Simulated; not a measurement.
The compound is P2Ru (space group Pnnm, No. 58), taken as the geometry relaxed with DFT, r2SCAN, plane waves, PAW.

```
CELL_PARAMETERS angstrom
5.11675 0.00000 0.00000
0.00000 5.90234 0.00000
0.00000 0.00000 2.89608
ATOMIC_POSITIONS crystal
P 0.33716 0.87354 0.50000
P 0.66284 0.12646 0.50000
P 0.16284 0.37354 0.00000
P 0.83716 0.62646 0.00000
Ru 0.50000 0.50000 0.50000
Ru 0.00000 0.00000 0.00000
```

Describe how the polyhedra about Ru are linked (bonds: P–Ru below 2.7 Å).

Ru: RuP6 octahedron, sharing corners with eight neighbours and edges with two neighbours.

They form a three-dimensional framework of corner- and edge-sharing octahedra.

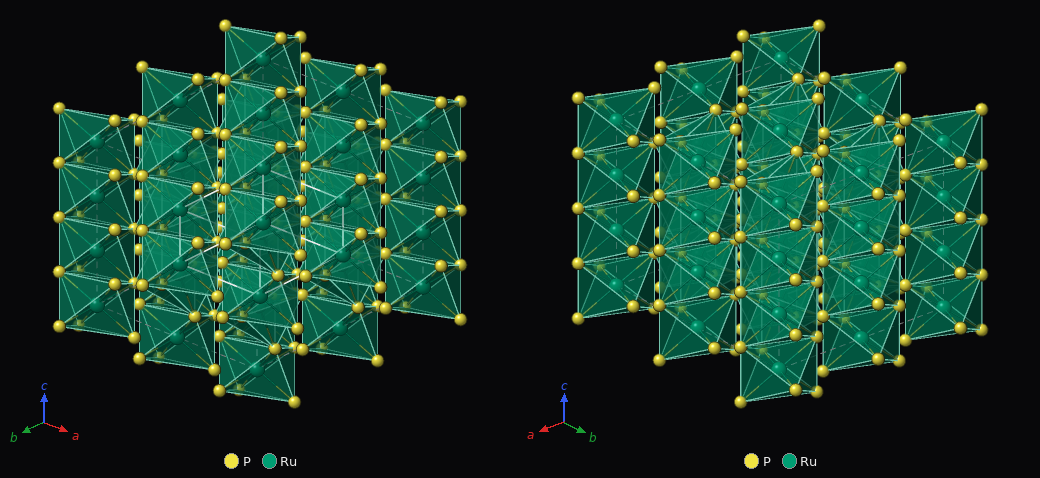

Polyhedra are drawn about Ru (bonds: P–Ru below 2.7 Å); other atoms are plain spheres. Two views of the same piece.

Cost: the r2SCAN relaxation behind this (6 atoms in its input) took 28 s of wall time on 2 threads of AMD EPYC 7R13 (Zen 3), with a peak memory of 0.78 GiB. The host was shared with other jobs. The program was a development build.
